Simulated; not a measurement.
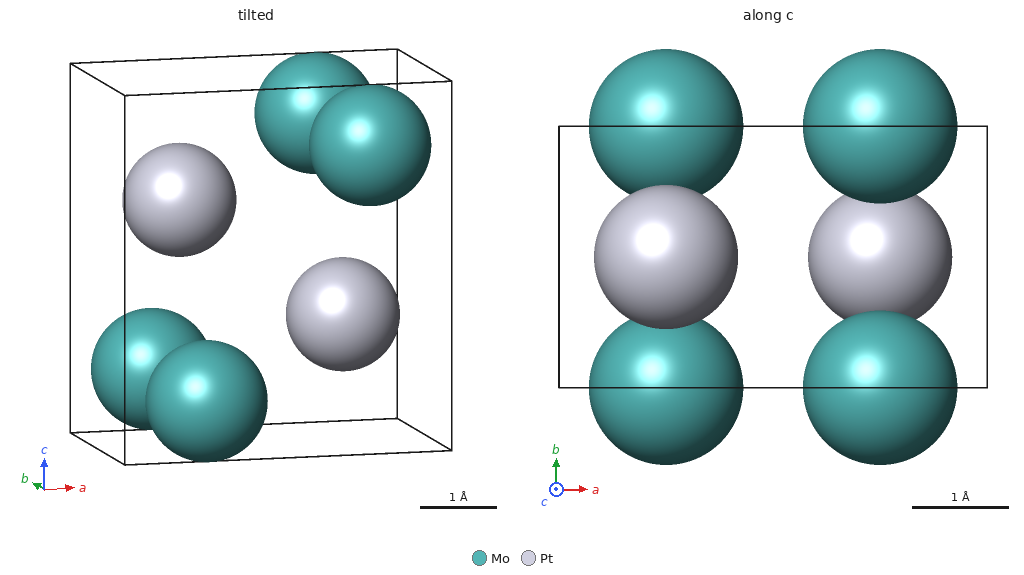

View slightly off an axis and along the c axis, drawn as a spheres-only model. The wireframe shows the conventional unit cell. Cell: a = 4.50 Å, b = 2.75 Å, c = 4.97 Å, α = 90.00°, β = 90.00°, γ = 90.00°.

The structure was taken from a structure listed in the Materials Project. Earlier steps of the study may have refined or changed the cell and positions. The program was used for an electronic-structure calculation on it.

Question: What structure is drawn here?

Answer: The structure is one of MoPt. The atoms follow space group Pmma (No. 51); the Bravais lattice is primitive orthorhombic. Counting shared atoms by their share gives 2 Mo, 2 Pt, or 4 atoms. Mo is linked to eight Pt and four Mo in an anticuboctahedral arrangement (about 2.8 Å to Pt, 2.8 Å to Mo). Pt is coordinated by eight Mo and four Pt in an anticuboctahedral arrangement (about 2.8 Å to Mo, 2.8 Å to Pt).

All computed values are from DFT PBE, scalar-relativistic, plane waves, PAW. Settings: 420 eV cutoff, a 10×16×8 grid in reciprocal space, Gaussian smearing of 0.1 eV, no spin polarisation.

Question: Is it conducting or gapped at this level?

Answer: A metal: bands cross the Fermi level.

Question: What net charge does each kind of atom have (Bader)?

Answer: Mo +0.78 e; Pt -0.78 e.

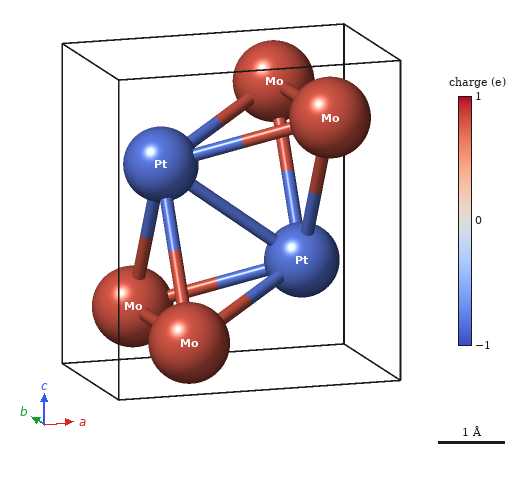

The atoms coloured by those charges. The run's cell of 4 atoms is drawn.

Question: Is the structure in equilibrium?

Answer: Yes. All forces vanish to within 0.01 eV/Å. The pressure is 0.0 GPa, close to zero.

A run of the PBE single point behind this (4 atoms in its input) took 72 s of wall time on one thread of Intel Xeon 6975P-C (Granite Rapids). Command: `dft run input.yaml --threads 1 --pin off --max-ram 2560MiB --backend cpu --events-out ev --progress --plain --runs-dir out`. The host was shared, and the program was a development build.
